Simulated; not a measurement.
Consider HfS (slab).

The calculation's input:

```
crystal:
  lattice:
    - [3.3985585975, 0.0, 0.0]
    - [0.0, 3.4511814056, 0.0]
    - [0.0, 0.0, 25.7918729663]
  atoms:
    - { symbol: Hf, position: [0.5, 0.0, 0.2907892734] }
    - { symbol: S, position: [0.5, 0.5, 0.3668659013] }
    - { symbol: Hf, position: [0.0, 0.0, 0.4049042152] }
    - { symbol: S, position: [0.0, 0.5, 0.480980843] }
    - { symbol: Hf, position: [0.5, 0.0, 0.519019157] }
    - { symbol: S, position: [0.5, 0.5, 0.5950957848] }
    - { symbol: Hf, position: [0.0, 0.0, 0.6331340987] }
    - { symbol: S, position: [0.0, 0.5, 0.7092107266] }
basis:
  ecutwfc: 420
kpoints:
  mp_grid: { grid: [10, 10, 1] }
hamiltonian:
  xc: pbe
scf:
  occupations: { method: gaussian, width: 0.1 }
output:
  forces: true
  eigenvalues: true
  write_density: true
  write_potential: true
  elf: true
  volumetric_format: npy
relax:
  adjacent_minimum: "off"
  f_tol: 0.02
  max_steps: 60
efield:
  axis: 3
  dipole_correction: true
  ramp_width: 0.04
```

Command:

```sh
dft run input.yaml --threads 1 --pin off --max-ram 2560MiB --backend cpu --events-out ev --progress --plain --runs-dir out
```

The fields are those of the relaxed geometry.

These are results of DFT PBE, scalar-relativistic, plane waves, PAW, not measurements.

Question: What can the converged valence pseudo-density and electron localisation function tell about the bonding?

Answer: Hf–S (2.44 Å): ρ is about 0.59 e/Å³ halfway; the ELF peaks at about 0.85 in the valence shell of S, 0.8 Å from its nucleus, and is about 0.45 at the midpoint.
Hf–S (2.62 Å): ρ at the midpoint is about 0.36 e/Å³; the ELF peaks at about 0.85 in the valence shell of S, 0.8 Å from its nucleus, and is about 0.30 at the midpoint (no localised pair shows between them).

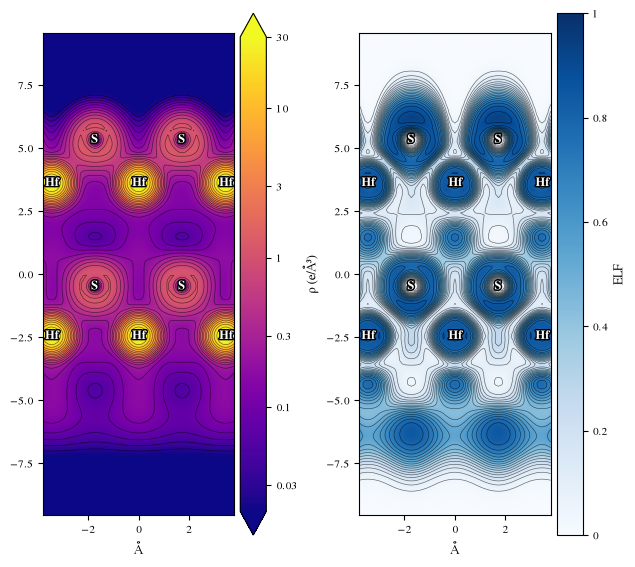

Computed valence pseudo-density and electron localisation function on the (100) plane of the calculation cell, a cut from vacuum to vacuum, in this order. 

In a PAW calculation such maps are meaningful between the atoms, not at the nuclei.

Run time: the PBE relaxation behind this (8 atoms in its input) took 5.7 min on one thread of Intel Xeon 6975P-C (Granite Rapids), with a peak memory of 1 GiB. The host was shared, and the program was a development build.
